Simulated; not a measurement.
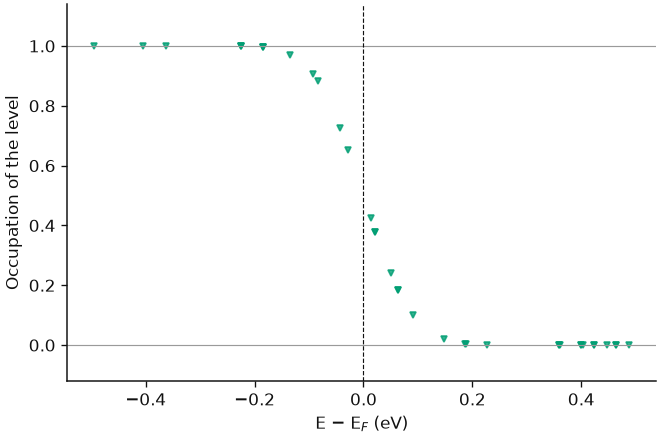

Occupations of the one-electron levels of the k mesh against their energy, from a run on YS, space group Fm-3m (No. 225), 2 atoms in the cell, with the program.

> Name the smearing function and its width.

Gaussian smearing with a width of 0.1 eV. The occupations stay between 0 and 1 and die off fast, as an error function; the slope at the Fermi level is 1/(√π × width).

Run time: the run behind this (2 atoms in its input) took 13 s of wall time on one thread of Arm Neoverse V1. The host was shared with other jobs. The program was a development build.
